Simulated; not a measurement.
**SiNi: density, localisation and related maps**

The calculation's input:

```
crystal:
  lattice:
    - [4.4648075999, 0.0, 0.0]
    - [0.0, 4.4648075999, 0.0]
    - [0.0, 0.0, 4.4648075999]
  atoms:
    - { symbol: Si, position: [0.8467112659, 0.8467112659, 0.8467112659] }
    - { symbol: Si, position: [0.6532887341, 0.1532887341, 0.3467112659] }
    - { symbol: Si, position: [0.3467112659, 0.6532887341, 0.1532887341] }
    - { symbol: Si, position: [0.1532887341, 0.3467112659, 0.6532887341] }
    - { symbol: Ni, position: [0.1487341958, 0.1487341958, 0.1487341958] }
    - { symbol: Ni, position: [0.3512658042, 0.8512658042, 0.6487341958] }
    - { symbol: Ni, position: [0.6487341958, 0.3512658042, 0.8512658042] }
    - { symbol: Ni, position: [0.8512658042, 0.6487341958, 0.3512658042] }
basis:
  ecutwfc: 500
kpoints:
  mp_grid: { grid: [8, 8, 8] }
hamiltonian:
  xc: r2scan
scf:
  occupations: { method: gaussian, width: 0.1 }
output:
  forces: true
  stress: true
  eigenvalues: true
  write_density: true
  write_potential: true
  elf: true
  volumetric_format: npy
relax:
  adjacent_minimum: "off"
  f_tol: 0.005
  max_steps: 80
  cell: { stress_tol: 0.05 }
```

Run with:

```sh
dft run input.yaml --threads 2 --pin off --max-ram 5120MiB --backend cpu --events-out ev --progress --plain --runs-dir out
```

Below, planes, directions and counts refer to the conventional cell (a = 4.46 Å, b = 4.46 Å, c = 4.46 Å, α = 90.00°, β = 90.00°, γ = 90.00°).

Space group P2₁3; computed without spin polarisation.

These are results of an electronic-structure code, DFT r2SCAN, scalar-relativistic, plane waves, PAW, not measurements.

Core electrons are frozen (PAW), and the valence fields are smoothed inside the atomic spheres.

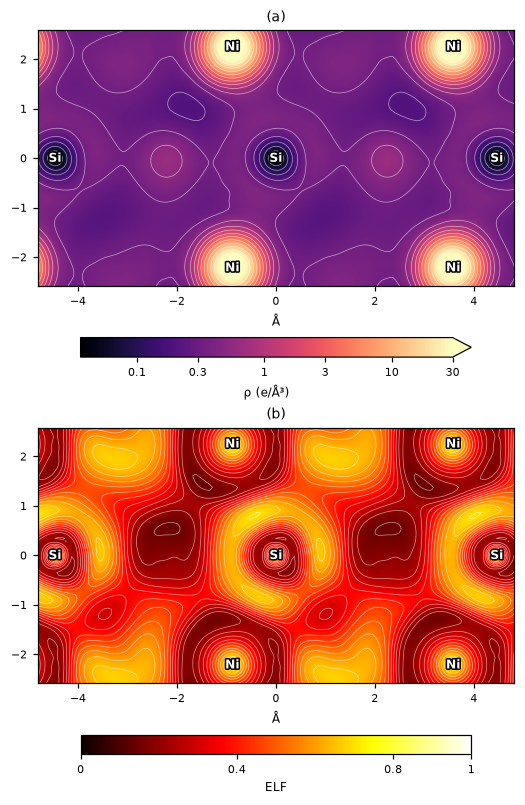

Figure 1. (a) valence electron density; (b) electron localisation function on the (100) plane of the conventional cell.

### What do the fields say about this system?

- The section cuts through Si and Ni sites.
- Atoms just off the plane (Si, 0.9 Å away and Ni, 0.9 Å away) can leave unmarked features too.
- Si–Ni (2.38 Å): ρ is about 0.42 e/Å³ halfway; the ELF peaks at about 0.65 in the valence shell of Si, 0.9 Å from its nucleus, and is about 0.45 at the midpoint.
- Between the atoms the lowest density in this plane is 0.2 e/Å³.
- The features right at Ni lie inside the PAW spheres, where the map follows smoothed inner orbitals and isn't to be read closely.

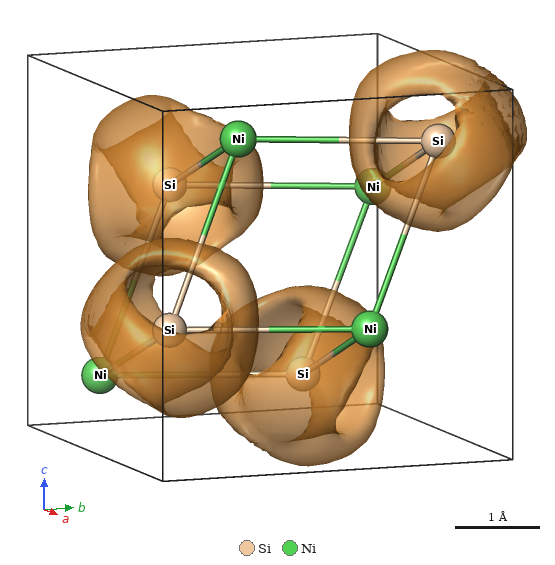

Figure 2. Isosurface of the ELF at 0.6 (orange), seen slightly off an axis. Core shells and regions of very low density are left out. Sticks mark near contacts.

### Describe the localisation domains.

The surface consists of four regions wrapped around Si (the valence shell of each), counted in one cell of 8 atoms. Regions shared between cells count once. Along the contacts the grid gives the following. Si–Ni (2.33 Å): the ELF peaks at about 0.65 in the valence shell of Si, 0.9 Å from its nucleus, and is about 0.45 at the midpoint.

### Does the calculation make it a metal, or give it a gap?

It has no gap at the Fermi level at this level of theory.

Time and hardware: a run of the r2SCAN cell relaxation behind this (8 atoms in its input) needed 1.7 min on 2 threads of Arm Neoverse V2, with a peak memory of 0.62 GiB. The host was shared, so the time is rough. The program was a development build.
